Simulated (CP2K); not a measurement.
## Energy of TiAu along an even scaling of the cell

System: TiAu (Pm-3m, 2 atoms in the cell).
Method: Kohn-Sham DFT of a periodic cell, r2SCAN, GTH-SCAN with UZH-TZVP basis, no spin polarisation (CP2K 2026.2).

The 6 runs differ only in the geometry, by an even scaling of the cell at fixed fractional positions. The structure derives from an entry of the Crystallography Open Database.

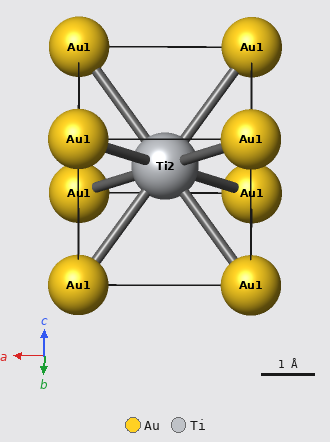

Figure 1. The structure of run 4 (ball-and-stick view of the cell of the calculation, seen at an oblique angle; atoms are numbered from 1 in the order of the input). An atom can appear more than once, as a periodic image.

## Input of run 4
```
&GLOBAL
  PROJECT tiau_eos
  RUN_TYPE ENERGY_FORCE
  PRINT_LEVEL LOW
&END GLOBAL
&FORCE_EVAL
  METHOD QS
  STRESS_TENSOR ANALYTICAL
  &DFT
    BASIS_SET_FILE_NAME BASIS_MOLOPT_UZH
    POTENTIAL_FILE_NAME POTENTIAL_UZH
    WFN_RESTART_FILE_NAME previous-RESTART.kp
    &MGRID
      CUTOFF 675
      REL_CUTOFF 60
      NGRIDS 5
    &END MGRID
    &QS
      METHOD GPW
      EPS_DEFAULT 1.0E-10
    &END QS
    &KPOINTS
      SCHEME MONKHORST-PACK 8 8 8
      GAMMA_CENTERED T
      SYMMETRY T
      SYMMETRY_BACKEND SPGLIB
    &END KPOINTS
    &SCF
      SCF_GUESS RESTART
      EPS_SCF 1.0E-6
      MAX_SCF 100
      ADDED_MOS 16
      CHOLESKY OFF
      EPS_EIGVAL 1.0E-7
      &DIAGONALIZATION ON
        ALGORITHM STANDARD
      &END DIAGONALIZATION
      &MIXING ON
        METHOD BROYDEN_MIXING
        ALPHA 0.4
        BETA 1.5
        NBUFFER 8
      &END MIXING
      &SMEAR ON
        METHOD FERMI_DIRAC
        ELECTRONIC_TEMPERATURE [K] 580.226
      &END SMEAR
    &END SCF
    &XC
      &XC_FUNCTIONAL
        &MGGA_X_R2SCAN
        &END MGGA_X_R2SCAN
        &MGGA_C_R2SCAN
        &END MGGA_C_R2SCAN
      &END XC_FUNCTIONAL
    &END XC
    &PRINT
      &KPOINTS ON
      &END KPOINTS
      &MULLIKEN ON
      &END MULLIKEN
      &MO ON
        ENERGIES T
        OCCUPATION_NUMBERS T
        &EACH
          QS_SCF 0
        &END EACH
        ADD_LAST NUMERIC
      &END MO
    &END PRINT
  &END DFT
  &SUBSYS
    &CELL
      ABC 3.2755502969 3.2755502969 3.2755502969
      ALPHA_BETA_GAMMA 90.0000000000 90.0000000000 90.0000000000
      PERIODIC XYZ
    &END CELL
    &COORD
      SCALED
      Au  0.0000000000 0.0000000000 0.0000000000
      Ti  0.5000000000 0.5000000000 0.5000000000
    &END COORD
    &KIND Au
      BASIS_SET TZVP-MOLOPT-SCAN-GTH-q11
      POTENTIAL GTH-SCAN-q11
    &END KIND
    &KIND Ti
      BASIS_SET TZVP-MOLOPT-SCAN-GTH-q12
      POTENTIAL GTH-SCAN-q12
    &END KIND
    &PRINT
      &ATOMIC_COORDINATES ON
      &END ATOMIC_COORDINATES
      &CELL ON
      &END CELL
      &SYMMETRY ON
      &END SYMMETRY
    &END PRINT
  &END SUBSYS
  &PRINT
    &FORCES ON
    &END FORCES
    &STRESS_TENSOR ON
    &END STRESS_TENSOR
  &END PRINT
&END FORCE_EVAL
```

Command:
```bash
OMP_NUM_THREADS=1 cp2k.psmp -i tiau_eos.inp -o tiau_eos.out
```

Lattice vectors (Å) and fractional positions of run 4:
```
   3.275550    0.000000    0.000000
   0.000000    3.275550    0.000000
   0.000000    0.000000    3.275550
Au  0.000000  0.000000  0.000000
Ti  0.500000  0.500000  0.500000
```

Run 2 differs from it as follows:
```diff
-      ABC 3.2755502969 3.2755502969 3.2755502969
+      ABC 3.2100216359 3.2100216359 3.2100216359
```

## Results, with one run withheld

| run | volume per atom (Å³) | free energy per atom, from the lowest run given (meV) | pressure (GPa) |
| --- | --- | --- | --- |
| 1 | 16.194 | 29.19 | 10.96 |
| 2 | 16.538 | ? | ? |
| 3 | 16.883 | 0.00 | 2.92 |
| 4 | 17.572 | 1.77 | −3.50 |
| 5 | 17.917 | 12.24 | −6.19 |
| 6 | 18.261 | 28.20 | −8.60 |

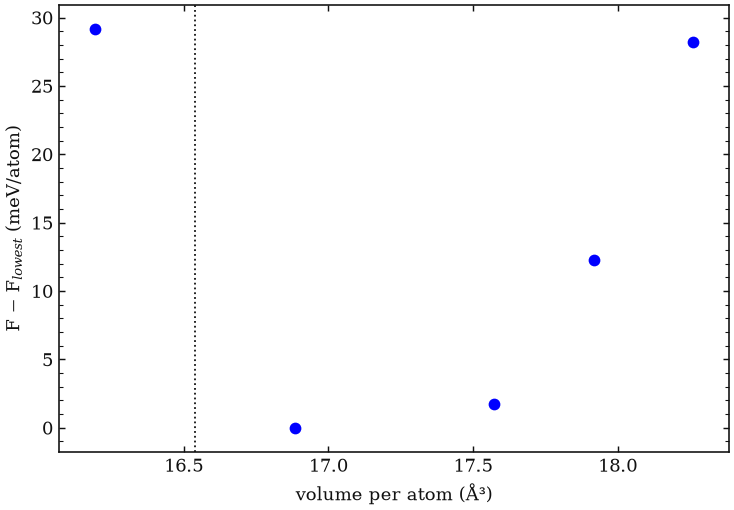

Figure 2. Free energy per atom of the runs given; the dotted line marks run 2.

Fit the runs given and predict run 2.

A cubic polynomial in V^(−2/3) (the Birch–Murnaghan form), fitted to the 5 runs given, misses them by at most 0.01 meV per atom. With x = V^(−2/3) − 0.14928 Å⁻², it reads F = −1.8885 − 1605 x + 8.616e+05 x² + 1.8387e+06 x³ (meV per atom). At run 2 it gives 10.30 meV per atom, and the run itself gives 10.28. The slope of the fit gives a pressure −dF/dV of 6.72 GPa there, and the run prints 6.71 GPa. The fit has its minimum at 17.177 Å³ per atom, where V d²F/dV² gives 162 GPa: the bulk modulus at this level, since symmetry fixes the shape and the positions.

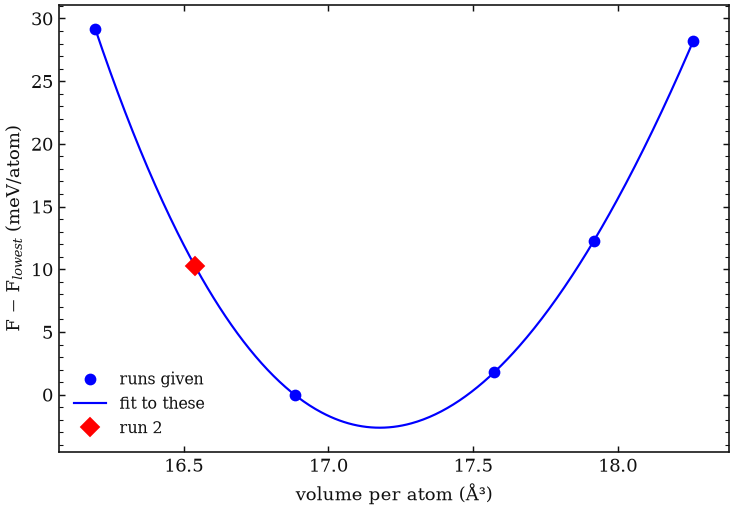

Figure 3. The fit and the withheld run.

## Some lines of the output (run 2)
```
[...]
 CELL| Volume [angstrom^3]:                                            33.076830
 CELL_REF| Volume [angstrom^3]:                                        33.076830
                        Smear method:                                FERMI_DIRAC
  Step     Update method      Time    Convergence         Total energy    Change
  Fermi energy:                                                 0.43762574753091
  Total energy:                                               -90.70373896759762
  Total energy (extrapolated to T->0):                        -90.70316303787259
 MO| E(Fermi):            0.437626 a.u.         11.908402 eV
```

Notes: Spin–orbit coupling is left out, which matters for Au.

Run times: 6 timed runs behind this (r2SCAN single point; inputs of 2 atoms) took 1.7 to 2.9 min of wall time each (median 2.7 min), on one thread of Arm Neoverse V2. The hosts were shared with other jobs, which can slow a run.
